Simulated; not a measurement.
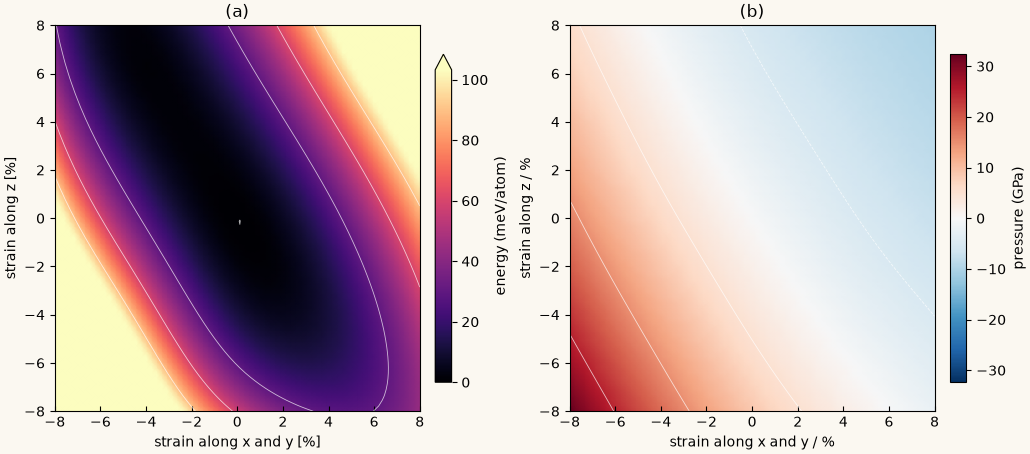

Ge (P6_3/mmc, No. 194; 4 atoms in the cell). The cell is strained homogeneously, by one strain along x and y and another along z, with fractional coordinates fixed (x along [1 0 0], z along [0 0 1] of the conventional cell). Coordinates scanned: (1) strain along x and y; (2) strain along z. The grid has 5 × 5 points. Energies are in meV/atom, from the lowest grid point. Computed with DFT PBEsol, scalar-relativistic, plane waves, PAW. Settings: cutoff 420 eV, k-mesh 12×12×8 in the order of the run's cell vectors, gaussian smearing 0.15 eV, no spin polarisation.

Panel (a) is the energy and panel (b) the computed pressure on the same grid.

In the figure: a smooth colour map with a few white contour lines, one colour for all values above the top of the scale. Between grid points the surface is interpolated.

Question: How does the pressure vary over the map, and what is it at the lowest grid point?

Answer: It runs from −10.1 GPa at strain along x and y = 8 %, strain along z = 8 % to 32.4 GPa at strain along x and y = −8 %, strain along z = −8 %. At the lowest grid point, strain along x and y = 0 %, strain along z = 0 %, it is 0.0 GPa.

```
strain along z ↓, strain along x and y →    −8    −4     0     4      8
                                       8   5.9  −1.0  −5.5  −8.3  −10.1
                                       4  10.4   2.3  −3.1  −6.6   −8.9
                                       0  16.2   6.4   0.0  −4.5   −7.3
                                      −4  23.4  11.8   3.8  −1.5   −5.0
                                      −8  32.4  18.4   8.8   2.4   −2.2
```
